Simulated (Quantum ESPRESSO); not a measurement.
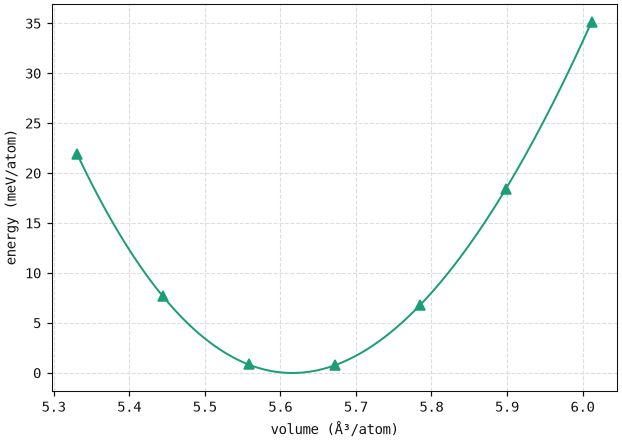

The plot gives the computed energy against volume.

Calculation (Quantum ESPRESSO 7.5): plane-wave DFT, no spin polarisation; energies at scaled volumes of the given cell, shape and fractions fixed, counted from the fit's minimum, third-order Birch-Murnaghan fit. Level: PBEsol.

**For which of these solids was it computed?**
A. C, Fd-3m (No. 227)
B. TaRu, Pm-3m (No. 221)
C. BeTe, F-43m (No. 216)

A, C: energy from 0.76 meV/atom to 35.11 meV/atom, V0 5.616 Å³/atom, B0 449 GPa. The others give: TaRu, energy from 0 meV/atom to 128 meV/atom, V0 15.49 Å³/atom, B0 273 GPa; BeTe, energy from 0.02 meV/atom to 43.58 meV/atom, V0 22.06 Å³/atom, B0 60.5 GPa.

Time and hardware: 3 timed runs behind this (PBEsol equation of state) needed 28 s to 2.5 min of wall time each, on 1 to 2 threads or MPI ranks of various Arm Neoverse and Intel Xeon processors. Shared hosts.
